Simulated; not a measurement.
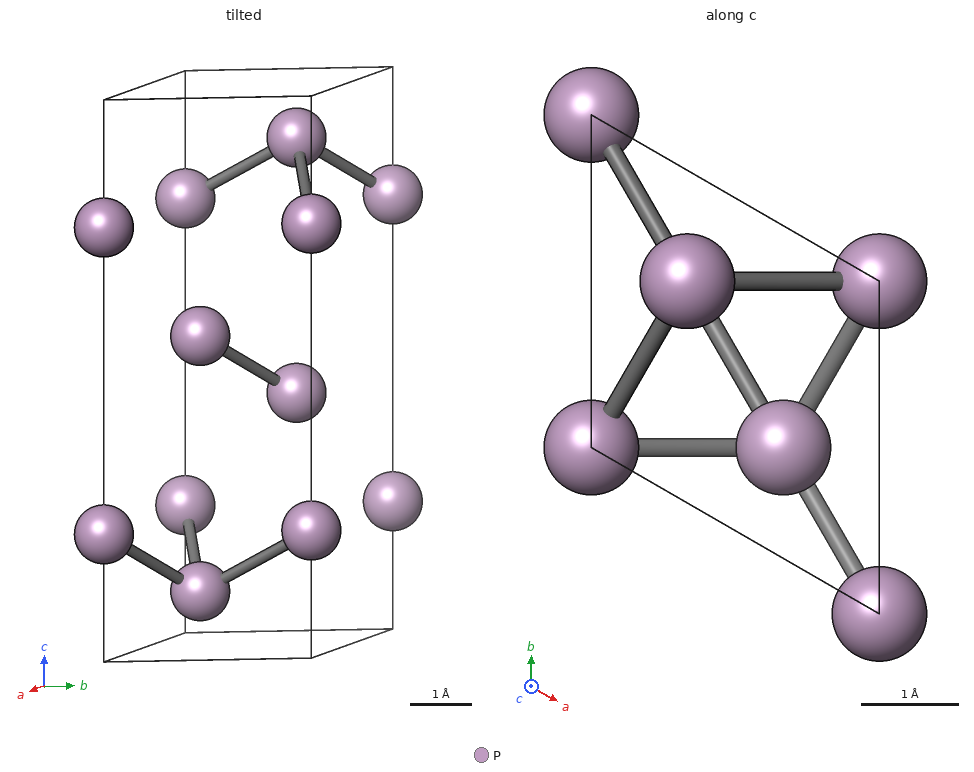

View slightly off an axis and along the c axis, drawn as a ball-and-stick model. The conventional unit cell is drawn as a box. Cell: a = 3.451 Å, b = 3.451 Å, c = 9.389 Å, α = 90.00°, β = 90.00°, γ = 120.00°.

What can be read from this drawing?

The element is phosphorus. The structure has R-3m (No. 166) symmetry and a rhombohedral (trigonal R) lattice. This arrangement goes by the name α-arsenic (A7) type. The cell holds six atoms. Around each P lie three P in a trigonal pyramidal arrangement at about 2.3 Å. The contacts within bonding distance build P layers parallel to (001).

The cell started as a structure listed in the Materials Project. Earlier steps of the study may have refined or changed the cell and positions. It went into a calculation with the program.

Cost: the PBE single point behind this (2 atoms in its input) took 0.82 s (wall time) on one thread (processor not recorded). The program was a development build.
